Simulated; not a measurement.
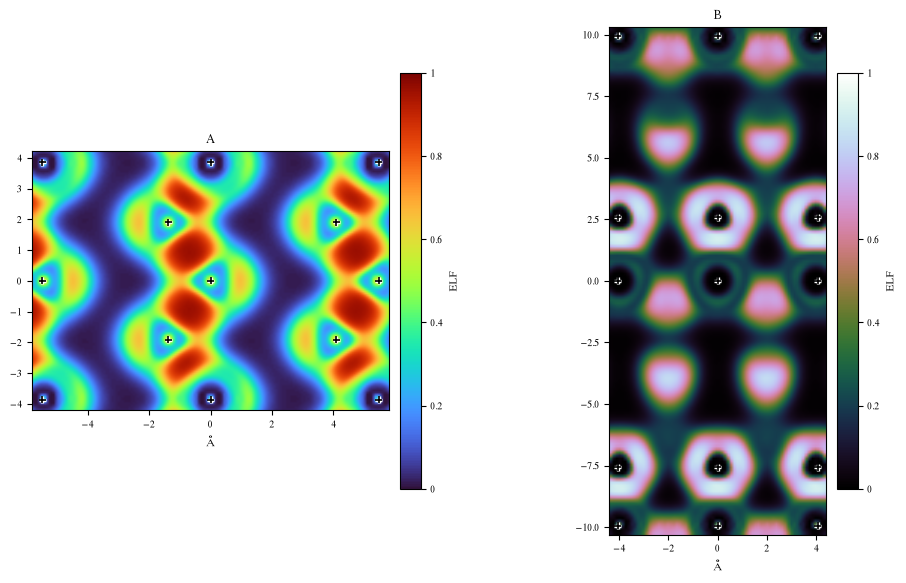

The electron localisation function of 2 systems, each on a plane through atoms (crosses mark nuclei in the plane).

Theory: DFT r2SCAN, scalar-relativistic, plane waves, PAW.

System 1: InGaP₂, the (100) plane of the conventional cell. Space group R3m; a cell that goes back to a database of computed crystals (as listed there, or changed since), not necessarily the ambient phase.

```
CELL_PARAMETERS angstrom
4.05474 0.00000 0.00000
-2.02737 3.51151 0.00000
0.00000 0.00000 19.90303
ATOMIC_POSITIONS crystal
In 0.33333 0.66667 0.16691
In 0.00000 0.00000 0.50025
In 0.66667 0.33333 0.83358
Ga 0.00000 0.00000 0.00022
Ga 0.66667 0.33333 0.33355
Ga 0.33333 0.66667 0.66689
P 0.00000 0.00000 0.11957
P 0.66667 0.33333 0.45291
P 0.33333 0.66667 0.78624
P 0.33333 0.66667 0.29662
P 0.00000 0.00000 0.62996
P 0.66667 0.33333 0.96329
```

System 2: Si₇Ge, the (101) plane of the conventional cell. Space group P-43m; a cell that goes back to a database of computed crystals (as listed there, or changed since), not necessarily the ambient phase.

Match each panel to its system.

Answer. Panel A is system 2, Si₇Ge: the plane holds Si and Ge. Si–Si (2.36 Å): the ELF peaks at about 0.95 between the atoms; a covalent bond. Panel B is system 1, InGaP₂: the plane holds In, Ga and P. Ga–P (2.38 Å): the ELF peaks at about 0.90 between the atoms, as expected for localised, covalent bonding.

Of two timed runs behind this (r2SCAN single point; inputs of 4 to 8 atoms), the shorter took 26 s of wall time and the longer 91 s, on 1 to 2 threads of Intel Xeon at 2.5 GHz (Skylake/Cascade Lake) or virtual AMD Turin (Zen 5). Launch command of the longer: `dft run input.yaml --threads 1 --pin off --max-ram 2560MiB --backend cpu --events-out ev --progress --plain --runs-dir out`. The hosts were shared, so the times are rough. The program was a development build.
